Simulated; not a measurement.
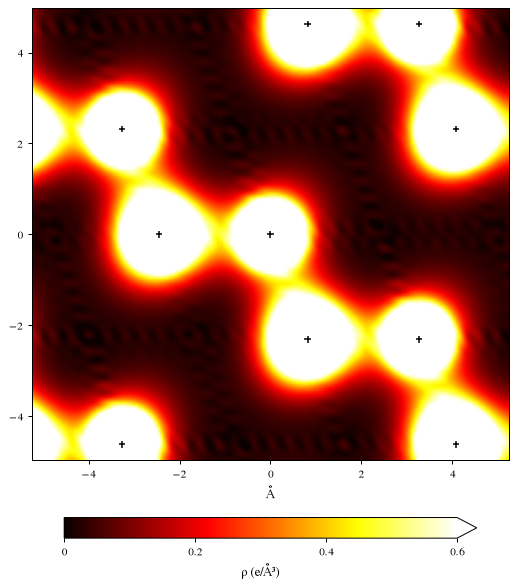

The valence charge density (pseudo) on a plane through atoms (crosses mark nuclei in the plane).

All numbers below come from DFT PBEsol, scalar-relativistic, plane waves, PAW.

Candidates:
A. GaAs, a = 9.80 Å, b = 9.80 Å, c = 9.80 Å, α = 109.47°, β = 109.47°, γ = 109.47°. Space group F-43m; a cell that goes back to a database of computed crystals (as listed there, or changed since), not necessarily the ambient phase.
B. Ga$_{16}$As$_{15}$Se (cell charge +1, with a compensating background) (cell with a defect), a = 9.80 Å, b = 9.80 Å, c = 9.80 Å, α = 109.47°, β = 109.47°, γ = 109.47°. 
C. Zn$_{15}$S$_{16}$ (cell with a defect), a = 9.28 Å, b = 9.28 Å, c = 9.28 Å, α = 109.47°, β = 109.47°, γ = 109.47°. Spin-polarised.

Q: Which system is this?

A: Candidate A: GaAs on the (010) plane of the calculation cell, which holds Ga and As. Ga–As (2.45 Å): ρ at the midpoint is about 0.5 e/Å³.

Wall time of the runs: PBEsol single point (32 atoms), 12 s; PBEsol relaxation (2 runs, 31 to 32 atoms), 28 to 99 s each. They ran on 8 threads of Arm Neoverse V2. This isn't a like-for-like benchmark. The hosts were shared with other jobs. The program was a development build.
